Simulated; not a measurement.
**Run report: IrW, band-structure calculation (part 2 of 2)**

IrW (Pmma, 4 atoms in the cell); DFT, PBE, PAW with the program's default frozen-core files, scalar-relativistic, no spin polarisation; cutoff 420 eV, 8×12×7 k-mesh, Fermi–Dirac smearing of 0.05 eV. The structure derives from an entry of the Crystallography Open Database. It belongs to a series of runs on one base structure; here: PAW files in place of LAPW.

Geometry of the input (Å; fractional positions):
```
4.4520  0.0000  0.0000
0.0000  2.7600  0.0000
0.0000  0.0000  4.8110
Ir 0.2500  0.5000  0.6670
Ir 0.7500  0.5000  0.3330
W  0.2500  0.0000  0.1670
W  0.7500  0.0000  0.8330
```

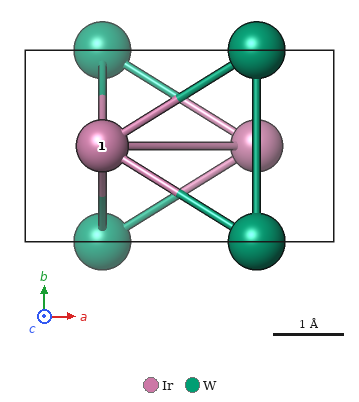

Fig. 1: The input geometry (ball-and-stick view of the cell of the calculation, along the c axis; atoms are numbered from 1 in the order of the input).

File dos.tsv, continued:
```
-2.000000	6.026795e0	5.357460e1
-1.800000	4.226884e0	5.463507e1
-1.600000	2.837893e0	5.529385e1
-1.400000	3.616623e0	5.591275e1
-1.200000	5.506229e0	5.685204e1
-1.000000	4.542531e0	5.786830e1
-0.800000	4.566208e0	5.876406e1
-0.600000	4.805333e0	5.974897e1
-0.400000	4.173582e0	6.060900e1
-0.200000	3.319673e0	6.136736e1
0.000000	2.722621e0	6.197692e1
0.200000	2.118863e0	6.245182e1
0.400000	1.802329e0	6.283870e1
0.600000	1.684047e0	6.318170e1
0.800000	1.677899e0	6.351907e1
1.000000	1.665102e0	6.385318e1
1.200000	1.753619e0	6.418793e1
1.400000	2.360317e0	6.459648e1
1.600000	2.818892e0	6.511562e1
1.800000	3.170721e0	6.571796e1
2.000000	3.663375e0	6.640507e1
2.200000	3.286386e0	6.710487e1
2.400000	3.773565e0	6.779275e1
2.600000	3.676319e0	6.855616e1
2.800000	4.065719e0	6.932207e1
3.000000	3.616119e0	7.012140e1
3.200000	2.852135e0	7.074106e1
3.400000	3.436674e0	7.135240e1
3.600000	4.068282e0	7.211101e1
3.800000	4.471418e0	7.295029e1
4.000000	3.302542e0	7.379162e1
4.200000	2.364486e0	7.433267e1
4.400000	1.657718e0	7.474159e1
4.600000	1.057273e0	7.500213e1
4.800000	7.922942e-1	7.518181e1
5.000000	6.381046e-1	7.532404e1
5.200000	4.973413e-1	7.543749e1
5.400000	4.005812e-1	7.552524e1
5.600000	3.643861e-1	7.560090e1
5.800000	3.448032e-1	7.567128e1
6.000000	3.703137e-1	7.574109e1
6.200000	3.637171e-1	7.581972e1
6.400000	2.612612e-1	7.587949e1
6.600000	2.533169e-1	7.592992e1
6.800000	1.828355e-1	7.597812e1
7.000000	3.764303e-2	7.599735e1
7.200000	2.653517e-3	7.599999e1
7.400000	0.000000e0	7.600000e1
7.600000	0.000000e0	7.600000e1
7.800000	0.000000e0	7.600000e1
8.000000	0.000000e0	7.600000e1
```

File populations.tsv:
```
# site	symbol	l	j	q
# orbitals = lowdin
# n_electrons = 62.000000
# spilling = 0.010379
0	Ir	0_5S	-	1.982336
0	Ir	0_6S	-	0.928295
0	Ir	1_5P	-	5.993846
0	Ir	2_5D	-	7.839185
1	Ir	0_5S	-	1.982336
1	Ir	0_6S	-	0.928295
1	Ir	1_5P	-	5.993846
1	Ir	2_5D	-	7.839185
2	W	0_5S	-	1.969506
2	W	0_6S	-	0.926960
2	W	1_5P	-	5.990600
2	W	2_5D	-	5.047529
3	W	0_5S	-	1.969506
3	W	0_6S	-	0.926960
3	W	1_5P	-	5.990600
3	W	2_5D	-	5.047529
```

File rho_z.tsv:
```
# z_ang	rho[e/angstrom^3]
# format = dft-planar-average/11
# lattice	4.452000000	0.000000000	0.000000000
# lattice	0.000000000	2.760000000	0.000000000
# lattice	0.000000000	0.000000000	4.811000000
# sites	4
# site	77	1.113000000	1.380000000	3.208937000
# site	77	3.339000000	1.380000000	1.602063000
# site	74	1.113000000	0.000000000	0.803437000
# site	74	3.339000000	0.000000000	4.007563000
0.000000	4.873287e-1
0.133639	5.344716e-1
0.267278	6.573257e-1
0.400917	8.090224e-1
0.534556	9.424983e-1
0.668194	1.041729e0
0.801833	1.132433e0
0.935472	1.247414e0
1.069111	1.376143e0
1.202750	1.472632e0
1.336389	1.502912e0
1.470028	1.470839e0
1.603667	1.399740e0
1.737306	1.297385e0
1.870944	1.150984e0
2.004583	9.589160e-1
2.138222	7.585522e-1
2.271861	6.067779e-1
2.405500	5.498686e-1
2.539139	6.067779e-1
2.672778	7.585522e-1
2.806417	9.589160e-1
2.940056	1.150984e0
3.073694	1.297385e0
3.207333	1.399740e0
3.340972	1.470839e0
3.474611	1.502912e0
3.608250	1.472632e0
3.741889	1.376143e0
3.875528	1.247414e0
4.009167	1.132433e0
4.142806	1.041729e0
4.276444	9.424983e-1
4.410083	8.090224e-1
4.543722	6.573257e-1
4.677361	5.344716e-1
```

File v_z.tsv:
```
# z_ang	v_es[eV]	v_tot[eV]
# format = dft-planar-average/11
# xc	pbe
# density_cutoff_ev	1680
# datasets	Ir=:simpson_from_first_knot:soft	W=:simpson_from_first_knot:soft
# lattice	4.452000000	0.000000000	0.000000000
# lattice	0.000000000	2.760000000	0.000000000
# lattice	0.000000000	0.000000000	4.811000000
# sites	4
# site	77	1.113000000	1.380000000	3.208937000
# site	77	3.339000000	1.380000000	1.602063000
# site	74	1.113000000	0.000000000	0.803437000
# site	74	3.339000000	0.000000000	4.007563000
0.000000	1.727777e1	5.263292e0
0.133639	1.681248e1	4.609737e0
0.267278	1.556247e1	2.843599e0
0.400917	1.390787e1	5.294018e-1
0.534556	1.215651e1	-1.850573e0
0.668194	1.034802e1	-4.241028e0
0.801833	8.465333e0	-6.667726e0
0.935472	6.711553e0	-8.899007e0
1.069111	5.431733e0	-1.051599e1
1.202750	4.886225e0	-1.115791e1
1.336389	5.167975e0	-1.069302e1
1.470028	6.230275e0	-9.229524e0
1.603667	7.908301e0	-7.058634e0
1.737306	9.931854e0	-4.535998e0
1.870944	1.206162e1	-1.928887e0
2.004583	1.422604e1	7.330108e-1
2.138222	1.630295e1	3.348173e0
2.271861	1.789450e1	5.367791e0
2.405500	1.849937e1	6.129041e0
2.539139	1.789450e1	5.367791e0
2.672778	1.630295e1	3.348173e0
2.806417	1.422604e1	7.330108e-1
2.940056	1.206162e1	-1.928887e0
3.073694	9.931854e0	-4.535998e0
3.207333	7.908301e0	-7.058634e0
3.340972	6.230275e0	-9.229524e0
3.474611	5.167975e0	-1.069302e1
3.608250	4.886225e0	-1.115791e1
3.741889	5.431733e0	-1.051599e1
3.875528	6.711553e0	-8.899007e0
4.009167	8.465333e0	-6.667726e0
4.142806	1.034802e1	-4.241028e0
4.276444	1.215651e1	-1.850573e0
4.410083	1.390787e1	5.294018e-1
4.543722	1.556247e1	2.843599e0
4.677361	1.681248e1	4.609737e0
```

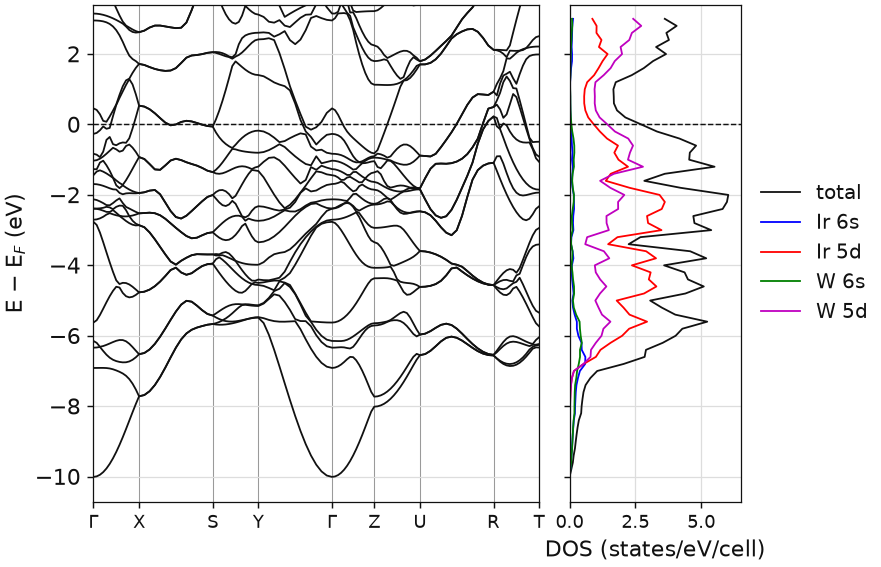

Fig. 2: Band structure along Γ–X–S–Y–Γ–Z–U–R–T and density of states (projected on Löwdin-orthogonalised atomic shells), with energies from the Fermi level. Bands cross the Fermi level: a metal at this level of theory.

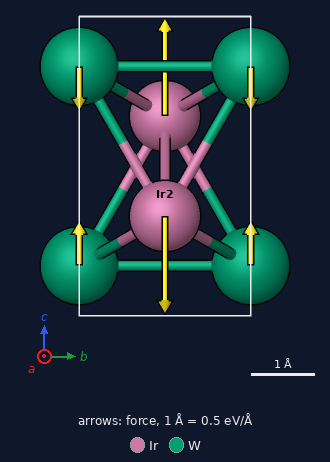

Fig. 3: Forces on the atoms as yellow arrows (ball-and-stick view of the cell of the calculation, along the a axis; atoms are numbered from 1 in the order of the input). The largest act on Ir1, Ir2 (0.80 eV/Å); W3, W4 (0.37 eV/Å). The geometry is not a stationary point of this energy.

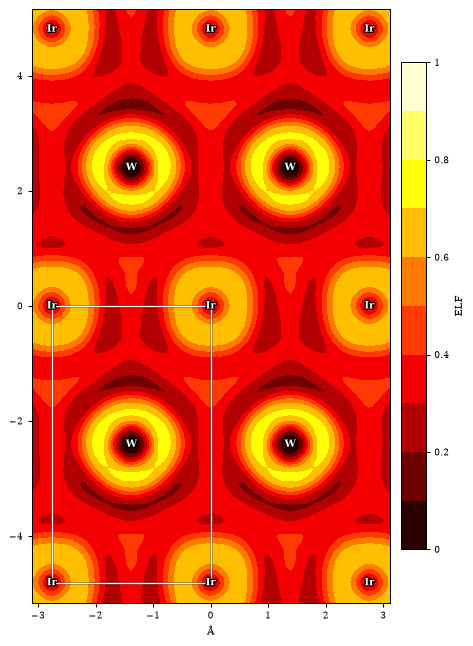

Fig. 4: Electron localisation function on the (100) plane of the conventional cell. W–W (2.76 Å): the ELF is about 0.40 at the midpoint (metallic bonding. Ir–Ir (2.76 Å): the ELF is about 0.40 at the midpoint, as expected for nearly free electrons, as in a simple metal. The strong features right at Ir and W lie inside the PAW spheres (semicore, d or f shells) and say nothing about bonding. In a PAW calculation such maps are meaningful between the atoms, not at the nuclei.

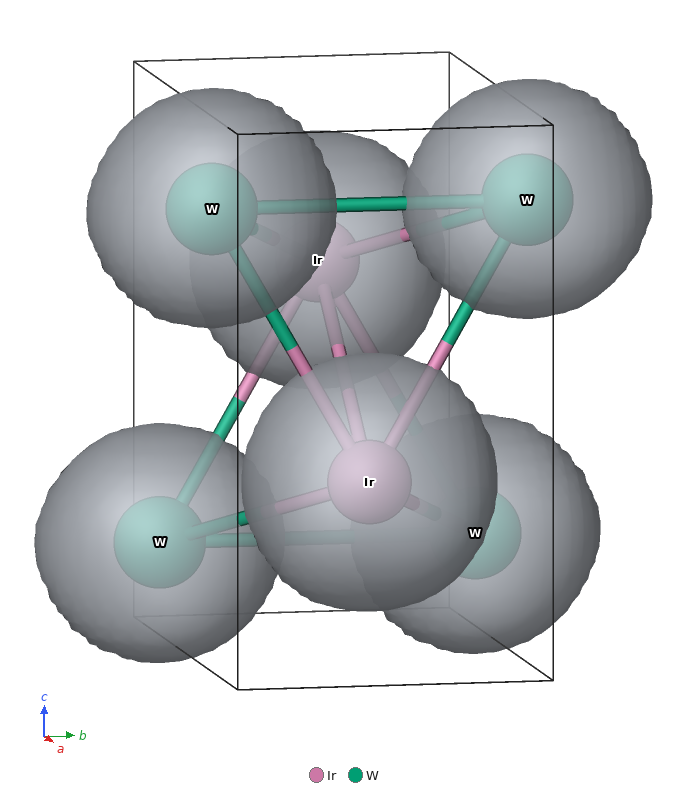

Fig. 5: Isosurface of the valence electron density at 0.6 e/Å³ (grey), seen slightly off an axis. Sticks mark near contacts. The outline is the cell set on symmetry axes. At this value the density breaks into separate islands; it holds about 75 % of the electrons treated as valence (semicore included). It is pinched off along the Ir–W (2.74 Å), W–W (2.75 Å) and Ir–Ir (2.75 Å) contacts. On the grid the lowest density along these lines, outside the cores, is 0.43 e/Å³ (Ir–W, 2.74 Å), 0.43 e/Å³ (W–W, 2.75 Å) and 0.43 e/Å³ (Ir–Ir, 2.75 Å).

Cost: the run behind this (4 atoms in its input) took 58 s on one thread of Arm Neoverse V2, with a peak memory of 0.56 GiB. The command was `dft run input.yaml --threads 1 --pin off --max-ram 4096MiB --backend cpu --events-out ev --progress --plain --runs-dir out`. The host was shared with other jobs. The program was a development build.
